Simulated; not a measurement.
# A point defect in TiO2: what the electrons do

Supercell: a = 8.90 Å, b = 9.42 Å, c = 7.24 Å, α = 88.08°, β = 78.18°, γ = 90.00°.

All numbers below come from an electronic-structure code, DFT PBE, scalar-relativistic, plane waves, PAW.

Core electrons are frozen (PAW), so the maps are meaningful between the atoms, not at the nuclei.

## 1. The defect

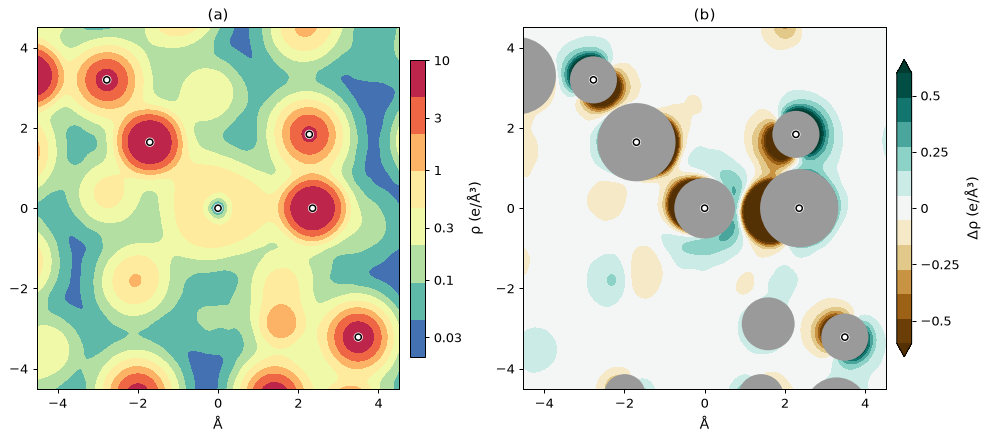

A point defect in TiO2, in a 54-site supercell (relaxed): (a) valence pseudo-density and (b) its difference from the perfect crystal, on a plane through the defect site (centre) and two of its neighbours; periodic copies of the defect may show near the edges. Circles mark nuclei; grey discs cover the cores in (b).

Host space group P1; k mesh 2×1×2, Gaussian smearing of 0.05 eV; spin-polarised. The host cell comes from a database of computed structures, not from a measurement. Periodic copies of the defect are only 7.2 Å apart, so its states may overlap. The defect started at one place with small seeded moments; other sites and spin states weren't tried.

> Which defect is it: P on an oxygen site, an oxygen vacancy or interstitial Li?

P on an oxygen site: the site holds an atom whose density differs from that of its host twins. Counted by group (filled d shells left out), the cell holds 1 valence electron fewer than the perfect one.

## 2. Spin

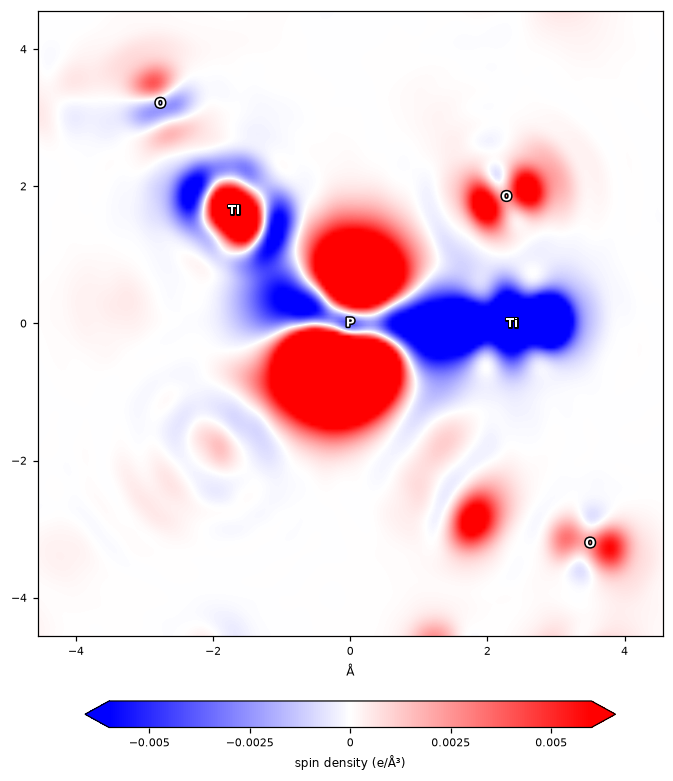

P on an oxygen site in TiO2 (54-site supercell, relaxed). Spin density (up less down): a map on a plane through the defect site (centre) and two of its neighbours; periodic copies of the defect may show near the edges.

> What does the spin density show?

The supercell carries 1.0 μB.
- The unpaired spin is localised: about 90 % of it stands above the even share that like atoms far from the site hold, and about 70 % lies on the six atoms within 2.6 Å of the site, out of 54. The largest shares are on the P atom at the site (65 %).
- Shares are sums over atomic cells sized by the Bader volumes, so neighbours' cells catch the tails of the central atom's orbitals, and their own moments can be near zero or opposite.

## 3. States near the Fermi level

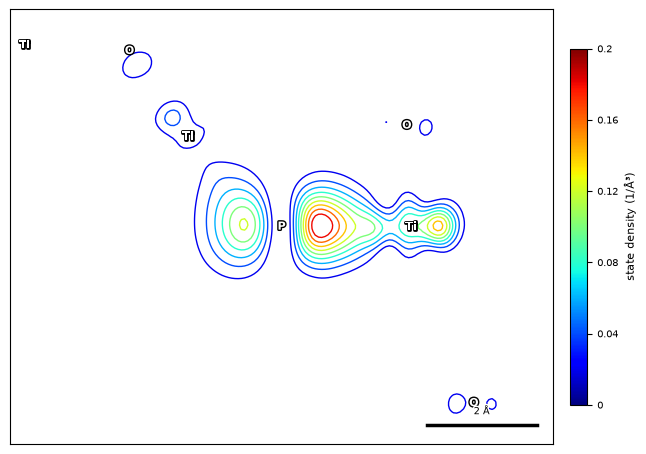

P on an oxygen site in TiO2 (54-site supercell, relaxed). Density of the Kohn–Sham states between −1.40 and −1.19 eV from the Fermi level (set midway between the highest filled and lowest empty level), scaled to one electron: a map on a plane through the defect site (centre) and two of its neighbours; periodic copies of the defect may show near the edges.

> Is this a localised defect state, and where does it sit?

The summed density of these states is localised: about 80 % of it stands above the even share that like atoms far from the site hold, and about 60 % lies on the six atoms within 2.6 Å of the site, out of 54. The largest shares are on the P atom at the site (40 %) and one Ti atom 2.4 Å from the site (10 %). Shares are sums over atomic cells sized by the Bader volumes. Projected on a minimal set of atomic orbitals, a measure other than the cells, its character is P 3p (35 %), O 2p (35 %) and Ti 3d (25 %). The window holds 2 spin-orbitals, filled. The perfect supercell's gap on this k mesh is 2.3 eV (semilocal functionals narrow gaps, and a coarse mesh can miss the band edges).

## 4. Changing the charge

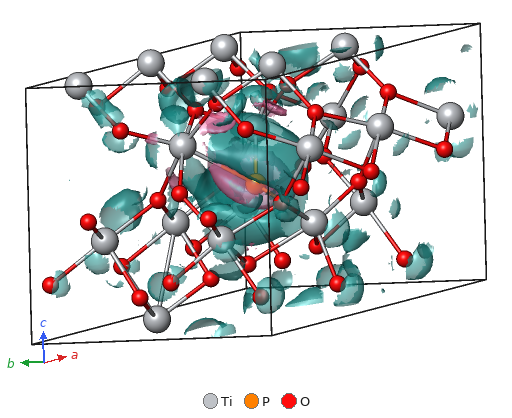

P on an oxygen site in TiO2 (54-site supercell, charge −1 at the neutral defect's positions). Change of density from the neutral defect, for each electron added, positive where density is gained: teal surfaces at +0.004 and pink ones at −0.004 1/Å³, in the supercell (defect at the centre) seen at an oblique angle (the regions close to the nuclei are left out). Cores are masked to 1.0 Å (Ti), 0.8 Å (P) and 0.6 Å (O).

Host space group P1; k mesh 2×1×2, Gaussian smearing of 0.05 eV; spin-polarised; the charge is compensated by a uniform background, with no correction for the cell's size. The host cell comes from a database of computed structures, not from a measurement. Periodic copies of the defect are only 7.2 Å apart, so its states may overlap. The defect started at one place with small seeded moments; other sites and spin states weren't tried.

> Where does the charge come from or go?

The map is the change of the whole density, so it holds the host's screening as well as the carrier: about 15 % of it stands above the even share that like atoms far from the site hold, and about 25 % lies on the six atoms within 2.6 Å of the site, out of 54. The largest shares are on the P atom at the site (15 %). Shares are sums over atomic cells sized by the Bader volumes. The moment goes from 1.0 to 0.0 μB. The moment changes by about one μB, so the electron added is of one spin; this alone doesn't say whether it belongs to the defect or to a host band.

Run times: 83 s (neutral defect), 4.9 s (perfect supercell), 36 s (state densities) and 110 s (charged defect), on 8 threads of Intel(R) Xeon(R) 6975P-C (Granite Rapids), with other jobs on the host.
